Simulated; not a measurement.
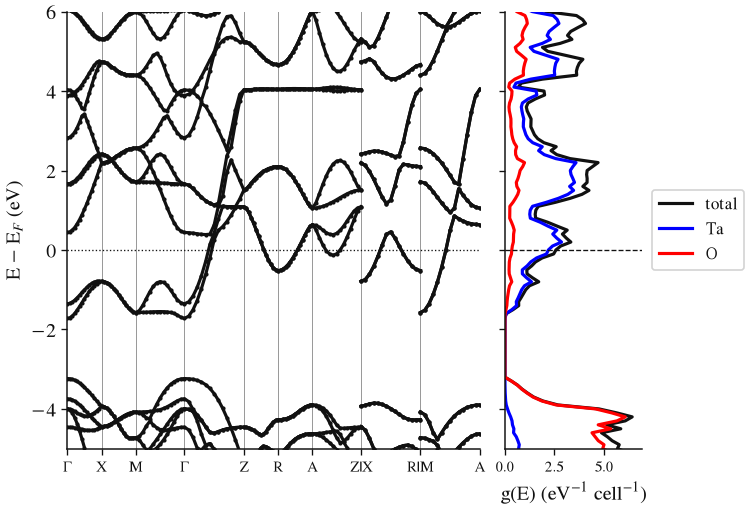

Band structure and density of states. Energies are counted from the Fermi level. The partial curves are projected on Löwdin-orthogonalised atomic shells.

System: TaO2, space group P4_2/mnm, 6 atoms in the cell.

```xyz
6
Lattice="4.9934 0.0000 0.0000 0.0000 4.9934 0.0000 0.0000 0.0000 2.8808" Properties=species:S:1:pos:R:3 pbc="T T T"
Ta    0.0000    0.0000    1.4404
Ta    2.4967    2.4967    0.0000
O     3.5626    1.4308    1.4404
O     1.4308    3.5626    1.4404
O     1.0659    1.0659    0.0000
O     3.9275    3.9275    0.0000
```

Level of theory: DFT PBE, scalar-relativistic, plane waves, PAW, no spin polarisation, 8×8×14 k mesh.

Q: Metal, semiconductor or insulator?

A: A metal: 2 bands cross the Fermi level along this path.

Q: Which levels at Γ lie nearest to the Fermi level?

A: At Γ the nearest levels lie 1.35 eV below and 0.44 eV above the Fermi level.

Q: What is the density of states at the Fermi level?

A: The density of states at the Fermi level is about 2.6 per eV and cell (mean within 0.25 eV), or 0.44 per atom.

Spin-orbit coupling is left out, which matters for Ta.

Cost: a run of the PBE single point behind this (6 atoms in its input) took 2.4 min of wall time on one thread of Intel Xeon Platinum 8259CL (Skylake/Cascade Lake), with a peak memory of 0.63 GiB. The host was shared with other jobs. The program was a development build.
